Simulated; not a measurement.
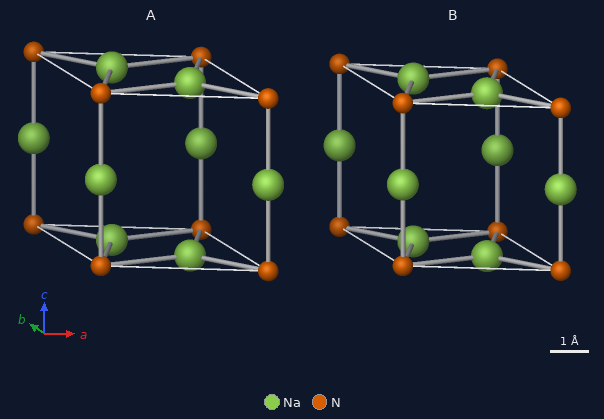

Two geometries of crystalline Na₃N (a generated structure, set up in P6/mmm), drawn at one scale. One is the start of a relaxation, the other its converged end. The picture is a ball-and-stick view of the cell of the calculation, seen slightly off an axis.

Method: DFT PBE, scalar-relativistic, plane waves, PAW. (plane-wave cutoff 420 eV; k-point mesh 12 × 12 × 10; occupations gaussian; smearing width 0.1 eV; no spin polarisation; cell and atoms relaxed; force threshold 0.01 eV/Å; at most 60 steps)

**Which geometry has the lower energy?**

Structure A is the relaxed one. Case: Li → Na on all its sites, cell and atoms relaxed. Over 4 accepted moves (6 points after the start) the energy falls by 61.0 meV per atom. All forces vanish by symmetry, so only the cell relaxes. The pressure goes from 6.84 to 0.04 GPa. The SCF was repeated twice at an unchanged geometry on a basis and grid sized afresh for the cell, which shifted the energy by 5.3 meV per atom at most. No atom moves by more than 0.005 Å relative to the cell. The volume changes by +19.1 %, with a = b 4.220 → 4.474 Å (+6.0 %), c 4.488 → 4.756 Å (+6.0 %). Some distances before and after: Na–Na 3.312 → 3.511 Å, N–Na 2.437 → 2.583 Å, Na–Na 2.437 → 2.583 Å, N–Na 2.244 → 2.378 Å. The space group stays P6/mmm (No. 191). Cost: 65 s on 1 thread of Arm Neoverse V1, with other jobs on the host, peak memory 0.42 GiB.
